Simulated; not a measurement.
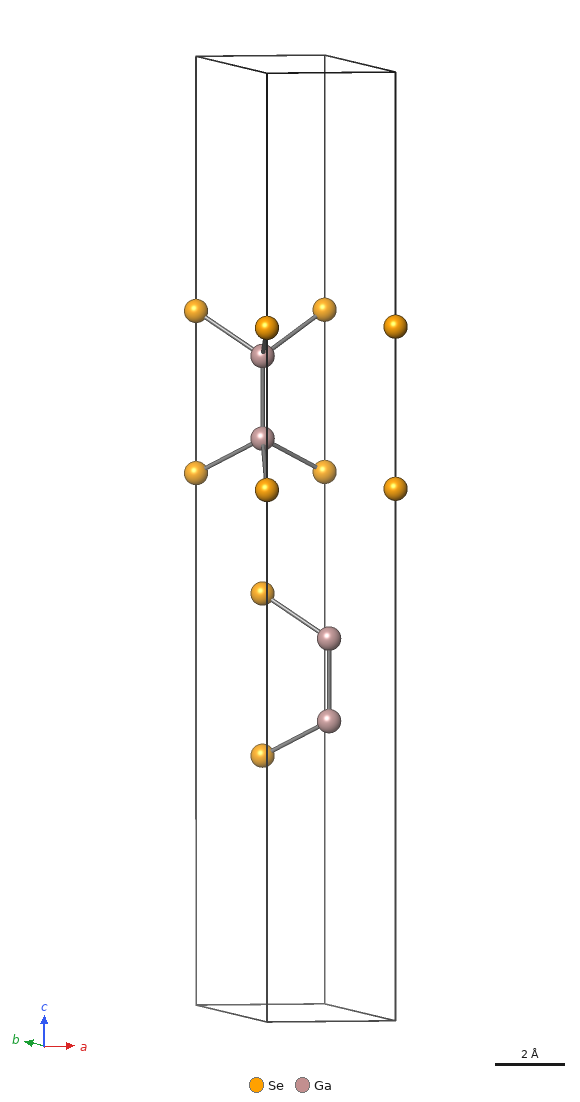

Ball-and-stick drawing of the structure, looking from the side at a slight tilt. One simulation cell is framed, with atoms on its boundary repeated.

GaSe, a = 3.75 Å, b = 3.75 Å, c = 27.94 Å, α = 90.00°, β = 90.00°, γ = 120.00°.

Run with DFT PBEsol, scalar-relativistic, plane waves, PAW and these settings: wavefunction cutoff 420 eV, a 9×9×3 mesh of k-points, Gaussian smearing of 0.05 eV, no spin polarisation.

How large a gap does the method give, if there is one?

A semiconductor at this level, with a gap of 1.61 eV on the k-mesh (the true edges may lie between mesh points, so the gap can be somewhat smaller).

Its origin is a structure listed in the Materials Project, from which, or from its relaxed cell, a slab was cut. Earlier steps of the study may have refined or changed the cell and positions. The program was used for an electronic-structure calculation on it.

Cost: the PBEsol single point behind this (8 atoms in its input) took 95 s of wall time on one thread of Intel Xeon at 2.7 GHz, with a peak memory of 0.85 GiB. The host was shared with other jobs. The program was a development build.
